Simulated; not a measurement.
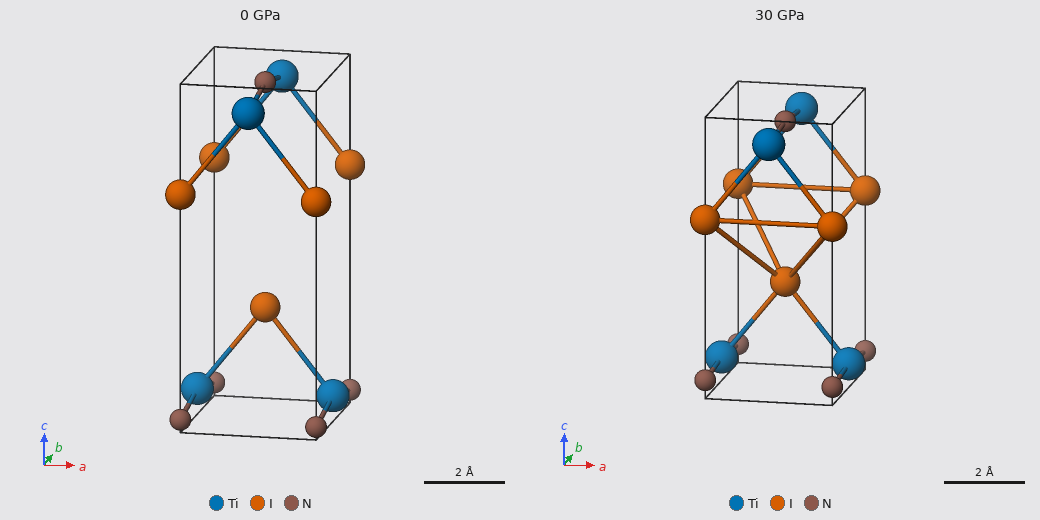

TiIN, space group Pmmn (No. 59), relaxed (cell and atoms) under a series of hydrostatic pressures; the conventional cell is drawn at the lowest and the highest, to one scale (sticks follow a distance rule). The start was a structure as deposited in the Crystallography Open Database.

Alike in all runs: unnamed code; functional PBEsol; potentials built-in PAW; cutoff 420 eV; k mesh 6 × 5 × 3 on the run's cell of 6 atoms; occupations fermi-dirac, width 0.05 eV; no spin polarisation; no spin-orbit coupling.

| pressure (GPa) | volume (Å³/atom) | a (Å) | b (Å) | c (Å) |
| --- | --- | --- | --- | --- |
| 0.0 | 20.679 | 3.488 | 3.943 | 9.022 |
| 2.0 | 19.439 | 3.465 | 3.926 | 8.573 |
| 5.0 | 18.498 | 3.436 | 3.906 | 8.270 |
| 10.0 | 17.478 | 3.394 | 3.881 | 7.963 |
| 20.0 | ? | ? | ? | ? |
| 30.0 | 15.149 | 3.269 | 3.822 | 7.276 |

> What equation of state do the given rows imply, and what volume does it predict for the missing row?

The fit gives V0 = 20.55 Å³/atom, B0 = 33 GPa and B0′ = 7.6, which puts the volume at 20.0 GPa at 16.05 Å³/atom. The run gave volume 16.113 Å³/atom; a 3.324 Å; b 3.846 Å; c 7.564 Å.

> Which axis yields most up to 30 GPa?

The c axis: a −6.3 %, b −3.1 %, c −19.3 %, against −26.7 % in volume.

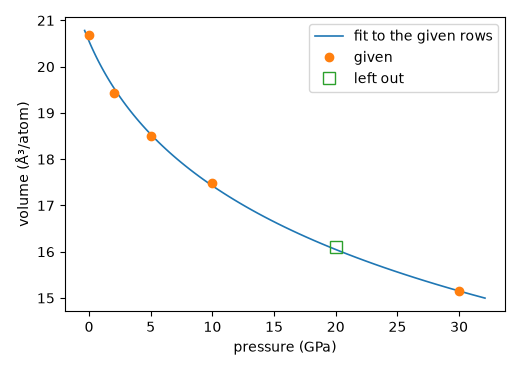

Volume against pressure, with the fit. The structure was kept in its own symmetry, so a change to another phase within this range wouldn't be seen. The gaps aren't listed, since this mesh can miss the band edges.

Caveat: the plane-wave basis is chosen anew once the cell has moved, so the energies of steps on either side of that aren't comparable.

Run times: 6 timed runs behind this (PBEsol cell relaxation; inputs of 6 atoms) took 29 to 45 s of wall time each (median 42 s), on 2 threads of Arm Neoverse V2. Launch command: `dft run input.yaml --threads 2 --pin off --max-ram 5632MiB --backend cpu --events-out ev --progress --plain --runs-dir out`. The hosts were shared with other jobs. The program was a development build.
